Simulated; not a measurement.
**Single-point calculation of Ti12HN12F (part 1 of 2)**

Ti12HN12F (slab, 26 atoms in the cell), computed with DFT PBE+D3(BJ), scalar-relativistic, plane waves, PAW, no spin polarisation.

The structure derives from an entry of the Crystallography Open Database. It belongs to a series of runs on one base structure; here: the whole at its places in the relaxed adsorbed structure. Figures and captions count atoms from 1; the log counts them from 0 in places.

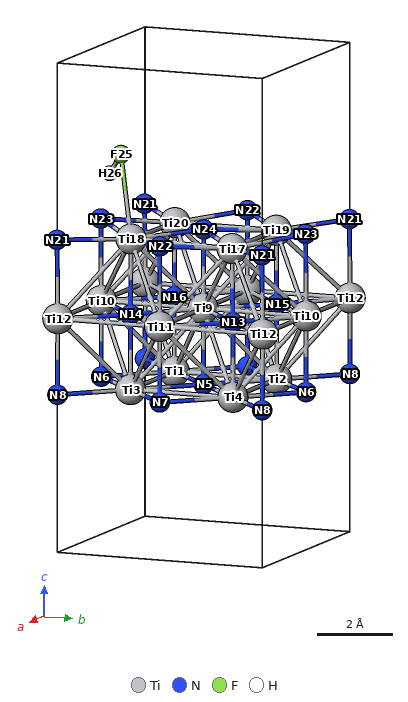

The structure as given in the input (ball-and-stick view of the cell of the calculation, with the vacuum cut short, seen slightly off an axis; atoms are numbered from 1 in the order of the input).

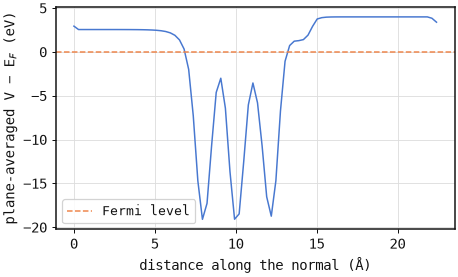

Plane average of the electrostatic potential energy of an electron across the cell, from the Fermi level. The vacuum level lies 3.99 eV above the Fermi level on the upper side and 2.55 eV on the lower.

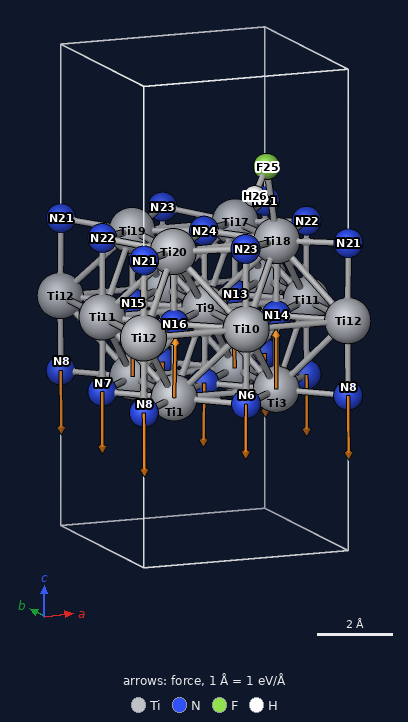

Forces on the atoms as orange arrows (ball-and-stick view of the cell of the calculation, with the vacuum cut short, seen slightly off an axis; atoms are numbered from 1 in the order of the input); the smallest are left out. The largest act on N5, N8 (1.80 eV/Å); Ti2 (1.75 eV/Å); N7 (1.74 eV/Å); Ti1, Ti4 (1.72 eV/Å), among others. The geometry is not a stationary point of this energy.

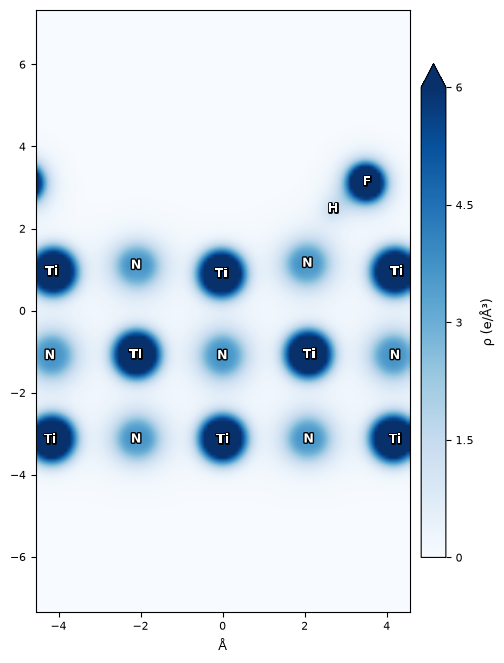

Valence electron density on the (11̄0) plane of the calculation cell, a cut from vacuum to vacuum. F–H (1.06 Å): ρ at the midpoint is about 3.5 e/Å³. Ti–N (2.00 Å): ρ is about 0.66 e/Å³ halfway. Ti–F (2.30 Å): the density is about 0.26 e/Å³ at the midpoint. Ti–Ti (2.89 Å): the density is about 0.22 e/Å³ at the midpoint. Ti–N (2.05 Å): ρ at the midpoint is about 0.58 e/Å³. The density dies away to nearly zero in the vacuum. Core electrons are frozen (PAW), so the fields are smoothed inside the atomic spheres.

The input that produced these results follows, with the program's output.

### The input
```yaml
crystal:
  lattice:
    - [5.9476498275, 0.0, 0.0]
    - [0.0, 5.9476498275, 0.0]
    - [0.0, 0.0, 22.6941235252]
  atoms:
    - { symbol: Ti, position: [0.25, 0.25, 0.3525141648] }
    - { symbol: Ti, position: [0.25, 0.75, 0.3525141648] }
    - { symbol: Ti, position: [0.75, 0.25, 0.3525141648] }
    - { symbol: Ti, position: [0.75, 0.75, 0.3525141648] }
    - { symbol: "N", position: [0.5, 0.5, 0.3525141648] }
    - { symbol: "N", position: [0.5, 0.0, 0.3525141648] }
    - { symbol: "N", position: [0.0, 0.5, 0.3525141648] }
    - { symbol: "N", position: [0.0, 0.0, 0.3525141648] }
    - { symbol: Ti, position: [0.5012879913, 0.4984591118, 0.4433975597] }
    - { symbol: Ti, position: [0.5010217002, 0.0010371624, 0.4435800611] }
    - { symbol: Ti, position: [-0.0014635346, 0.4985525805, 0.4432281941] }
    - { symbol: Ti, position: [-0.0015296821, 0.0012759061, 0.4433989144] }
    - { symbol: "N", position: [0.7498187979, 0.7497710354, 0.4420470324] }
    - { symbol: "N", position: [0.7500762549, 0.2501008326, 0.4422950008] }
    - { symbol: "N", position: [0.2497987573, 0.7497859057, 0.442105533] }
    - { symbol: "N", position: [0.2497867278, 0.2498474184, 0.4420506048] }
    - { symbol: Ti, position: [0.7513571454, 0.7463588522, 0.5302692969] }
    - { symbol: Ti, position: [0.7547452863, 0.2546901864, 0.53276822] }
    - { symbol: Ti, position: [0.246421839, 0.7464482985, 0.5303569389] }
    - { symbol: Ti, position: [0.2462810989, 0.2513818707, 0.5302792975] }
    - { symbol: "N", position: [0.0001783956, -0.0018290193, 0.5376225924] }
    - { symbol: "N", position: [-2.53497e-05, 0.4999630656, 0.539118123] }
    - { symbol: "N", position: [0.4962347563, -0.0036345742, 0.5412913305] }
    - { symbol: "N", position: [0.4981858311, 0.5001765532, 0.5376160133] }
    - { symbol: F, position: [0.6694453891, 0.1692208532, 0.6289436648] }
    - { symbol: H, position: [0.5709274544, 0.0713561993, 0.5999741883] }
basis:
  ecutwfc: 420
kpoints:
  mp_grid: { grid: [3, 3, 1] }
hamiltonian:
  xc: pbe
  dispersion: d3bj
scf:
  occupations: { method: gaussian, width: 0.1 }
output:
  forces: true
  eigenvalues: true
  write_density: true
  volumetric_format: npy
efield:
  axis: 3
  dipole_correction: true
  ramp_width: 0.04
```

Command:
```bash
dft run input.yaml --threads 8 --pin off --max-ram 20480MiB --backend cpu --events-out ev --progress --plain --runs-dir out
```

### Log
```
Engine: dft, aarch64-unknown-linux-gnu
Pseudopotentials: kind: paw
Pseudopotential: Ti, paw, valence charge 12, recommended cutoff 420 eV (normal), Ti.paw
Pseudopotential: N, paw, valence charge 5, recommended cutoff 420 eV (normal), N.paw
Pseudopotential: F, paw, valence charge 7, recommended cutoff 420 eV (normal), F.paw
Pseudopotential: H, paw, valence charge 1, recommended cutoff 420 eV (normal), H.paw
Functional definition: PBE
  parameter kappa = 0.804
  parameter beta = 0.06672455060314922
  exchange = pbe_x(kappa = kappa, mu = beta*pi^2/3)
  correlation = pbe_c(beta = beta)
Crystal: 26 atoms, lattice volume = 802.794 Å³
Basis set: ecut = 420 eV, 15611 PW (Γ), exchange–correlation on 80×80×320 points (8 copies of the dense FFT grid, shifted against one another)
Bands: 132, of which v1, the nominal top of the filled ones, is band 106 counted from 1 (105 counted from 0)
Symmetry: 1 space group operations
Space group: P1 (ITA 1), of the structure as read, at distance tolerance 9.3e-5 Å
k-points: 5 of 9 (time reversal used)
Non-local potential: Ti, projectors of the file, l = 0: 3, l = 1: 2, l = 2: 3, l = 3: 1
Non-local potential: N, projectors of the file, l = 0: 2, l = 1: 2, l = 2: 1
Non-local potential: F, projectors of the file, l = 0: 2, l = 1: 2, l = 2: 1
Non-local potential: H, projectors of the file, l = 0: 2, l = 1: 1
PAW form: soft (Blöchl's): semilocal exchange-correlation on the pseudo side does not see the compensation charge
PAW one-centre angular grid: Ti, 590 points (default); XC on 64 Gauss nodes
PAW one-centre angular grid: N, 110 points (default); XC on 64 Gauss nodes
PAW one-centre angular grid: F, 110 points (default); XC on 64 Gauss nodes
PAW one-centre angular grid: H, 110 points (default); XC on 64 Gauss nodes
Initial density: superposition of atomic densities (neutral atoms: chi_scale 0, normalization atom), corrected by the library's trained network
Initial wavefunctions: pseudopotential atomic-orbital guess
Functional: x = pbe(κ = 0.804, μ = 0.2195149727645171), c = pbe(β = 0.06672455060314922)
SCF iter   1: F=—  HF=-35471.767707 eV  |F-HF|=—  |Δ(HF+E_count)|=         —  Δρ=2.81e-3  dr2=7.59e-2  ethr=1.77e-3  p=-0.292 e·Å  D=-6.58e-2 V/Å  ΔV_dip=1.49 eV  dr2_dipole=4.16e-5  V_vac-E_F(+/−)=4.21/2.72 eV  ⟨swp⟩=8.8  Hψ=3166  notcnv=0
efield: sawtooth ramp at fractional position 0.9707 (placed from the atoms, in the widest stretch of the axis that holds none; the zero of the levels goes with the place), width 0.0400; the density the first Hamiltonian is built on has a dipole p = -0.292 e·Å; the dipole correction subtracts the counter field D = -6.58e-2 V/Å, which shifts the + side's vacuum level by +1.49 eV against the − side's; the planar-averaged density in the ramp window peaks in size at 4.8e-6 e/Å³
preconditioner: auto → LDOS  [metal: Δε(μ)=0.080 eV  Ē_g=8.074 eV  σ=0.100 eV  W_gap=0.42  n_scr=130 (ndim 8)  ℏωp=14.0 eV  f_vac=0.646  D(μ)=14.53/eV (n_scr^D=84)  β→1.0]
SCF iter   2: F=—  HF=-35471.773657 eV  |F-HF|=—  |Δ(HF+E_count)|=   5.95e-3  Δρ=1.32e-3  dr2=1.61e-2  ethr=3.58e-5  p=-0.288 e·Å  D=-6.48e-2 V/Å  ΔV_dip=1.47 eV  dr2_dipole=2.05e-3  V_vac-E_F(+/−)=4.02/2.55 eV  ⟨swp⟩=3.4  Hψ=1550  notcnv=0  defer=18
SCF iter   3: F=—  HF=-35471.772444 eV  |F-HF|=—  |Δ(HF+E_count)|=   1.21e-3  Δρ=8.04e-4  dr2=5.81e-3  ethr=7.59e-6  p=-0.284 e·Å  D=-6.39e-2 V/Å  ΔV_dip=1.45 eV  dr2_dipole=1.72e-4  V_vac-E_F(+/−)=4.01/2.56 eV  ⟨swp⟩=3.0  Hψ=1107  notcnv=0  defer=18
SCF iter   4: F=—  HF=-35471.771626 eV  |F-HF|=—  |Δ(HF+E_count)|=   8.19e-4  Δρ=2.27e-4  dr2=6.63e-4  ethr=2.74e-6  p=-0.283 e·Å  D=-6.38e-2 V/Å  ΔV_dip=1.45 eV  dr2_dipole=2.23e-5  V_vac-E_F(+/−)=4.00/2.55 eV  ⟨swp⟩=2.0  Hψ=873  notcnv=0  defer=18
SCF iter   5: F=—  HF=-35471.771577 eV  |F-HF|=—  |Δ(HF+E_count)|=   4.86e-5  Δρ=9.54e-5  dr2=1.05e-4  ethr=3.13e-7  p=-0.283 e·Å  D=-6.37e-2 V/Å  ΔV_dip=1.45 eV  dr2_dipole=4.53e-6  V_vac-E_F(+/−)=4.00/2.55 eV  ⟨swp⟩=3.0  Hψ=1118  notcnv=0  defer=18
SCF iter   6: F=—  HF=-35471.771540 eV  |F-HF|=—  |Δ(HF+E_count)|=   3.71e-5  Δρ=3.19e-5  dr2=1.10e-5  ethr=4.93e-8  p=-0.282 e·Å  D=-6.36e-2 V/Å  ΔV_dip=1.44 eV  dr2_dipole=2.98e-7  V_vac-E_F(+/−)=4.00/2.55 eV  ⟨swp⟩=2.0  Hψ=867  notcnv=0  defer=18
SCF iter   7: F=—  HF=-35471.771292 eV  |F-HF|=—  |Δ(HF+E_count)|=   2.48e-4  Δρ=1.32e-5  dr2=1.96e-6  ethr=5.20e-9  p=-0.282 e·Å  D=-6.36e-2 V/Å  ΔV_dip=1.44 eV  dr2_dipole=6.30e-8  V_vac-E_F(+/−)=3.99/2.55 eV  ⟨swp⟩=2.6  Hψ=1092  notcnv=0  defer=15
SCF iter   8: F=—  HF=-35471.771293 eV  |F-HF|=—  |Δ(HF+E_count)|=   1.02e-6  Δρ=4.15e-6  dr2=3.59e-7  ethr=9.26e-10  p=-0.282 e·Å  D=-6.36e-2 V/Å  ΔV_dip=1.44 eV  dr2_dipole=2.33e-8  V_vac-E_F(+/−)=4.00/2.55 eV  ⟨swp⟩=3.0  Hψ=917  notcnv=0  defer=15
SCF iter   9: F=-35471.771293 eV  HF=-35471.771293 eV  |F-HF|=4.39e-8  |Δ(HF+E_count)|=   1.77e-7  Δρ=1.89e-6  dr2=4.18e-8  ethr=4.72e-11  p=-0.282 e·Å  D=-6.36e-2 V/Å  ΔV_dip=1.44 eV  dr2_dipole=1.52e-9  V_vac-E_F(+/−)=4.00/2.55 eV  ⟨swp⟩=17.8  Hψ=3506  notcnv=0
SCF 1 converged in 9 iterations: F = -35471.771293 eV  dr2 = 4.18e-8
  greatest PAW one-centre occupation: 0.999 electrons in one spin orbital (limit 2), on the Ti atom at site 17 (counted from 0), in its partial waves of l = 0
SCF converged after 9 iterations
Free energy (F): -35471.771293 eV
Harris-Foulkes:  -35471.771293 eV  (|F-HF|=4.39e-8)
Internal energy: -35471.699516 eV  (E = F + TS)
E sigma→0 (E₀):  -35471.735404 eV
Entropy (-TS):   -0.071777 eV (-2.761 meV/atom)
Fermi energy:    2.676001 eV
Dipole field:    D = -0.063524 V/Å  (p = -0.281825 e·Å, saw-weighted, corrected)
Work function:   Φ+ = 3.9950 eV   Φ− = 2.5533 eV
Levels:          The Fermi level and band energies are counted from a zero that moves with the ramp; work functions are not
--- Per-component energies (eV) ---
  E_band       = -4102.184997
  E_kinetic    = 5085.132871
  E_local      = -234619.271653  (includes V_loc(G=0)·N_el)
  E_nonlocal   = 695.170792
  E_hartree    = 114801.199561
  E_xc         = -1998.458308
  E_vxc        = -2520.059722  (∫ρ·V_xc dr)
  E_paw        = -14290.748254  (= ΣΔE_a)
  E_vpaw       = -2333.105508  (= ΣTr[D̂ρ^β])
  E_aug_tail   = 0.003379  (compensation charges beyond the density's cutoff)
  E_efield     = 0.008951  (sawtooth field / dipole correction)
  E_vefield    = -12.485140  (∫n·V_field dr)
  E_ewald      = 94863.107931
  E_disp       = -7.844788  (pairwise vdW)
  E_smearing   = -0.071777  (= −TS)
  E_closure    = -0.000000  (closes the sum)
  Σ components = -35471.771293   (vs F -35471.771293, Δ=0.00e0)
```

Cost: the PBE+D3(BJ) single point behind this (26 atoms in its input) took 16 s (wall time) on 8 threads of Arm Neoverse N1, with a peak memory of 2.5 GiB. The host was shared, so the time is rough. The program was a development build.
